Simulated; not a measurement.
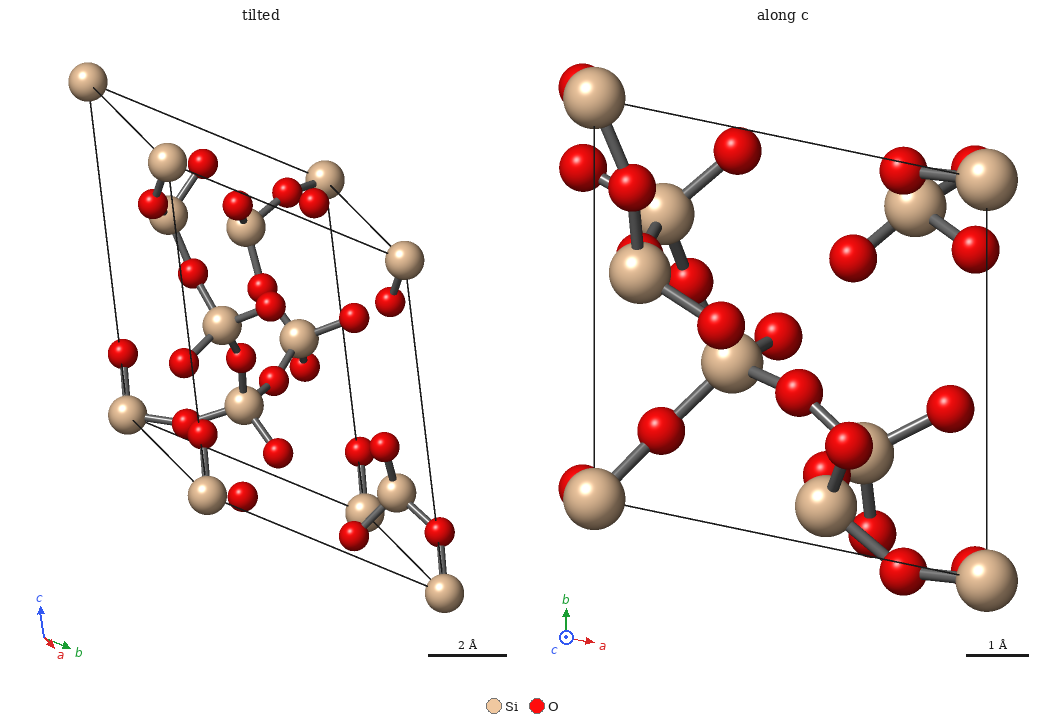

View slightly off an axis and along the c axis, drawn as a ball-and-stick model. The box is the simulation cell; atoms on or close to its faces, edges and corners are drawn wherever they repeat.

Connected in the drawing: O–Si up to 2.05 Å (cut-off distances).

The composition is Si7O16.

**What are the neighbours of Si?**

Each Si has four O in a distorted tetrahedral arrangement at about 1.6 Å.

**What is the topology of the bonding, in broad terms?**

The bonds build a three-dimensional framework.

The starting point was a structure listed in the Materials Project, repeated into a supercell with a point defect put in. The atoms were relaxed in a fixed cell with the program, DFT PBE, scalar-relativistic, plane waves, PAW.

The PBE relaxation behind this (23 atoms in its input) took 31 s (wall time) on 4 threads of Intel Xeon at 2.5 GHz (Skylake/Cascade Lake), with a peak memory of 1.2 GiB. The host was shared with other jobs. The program was a development build.
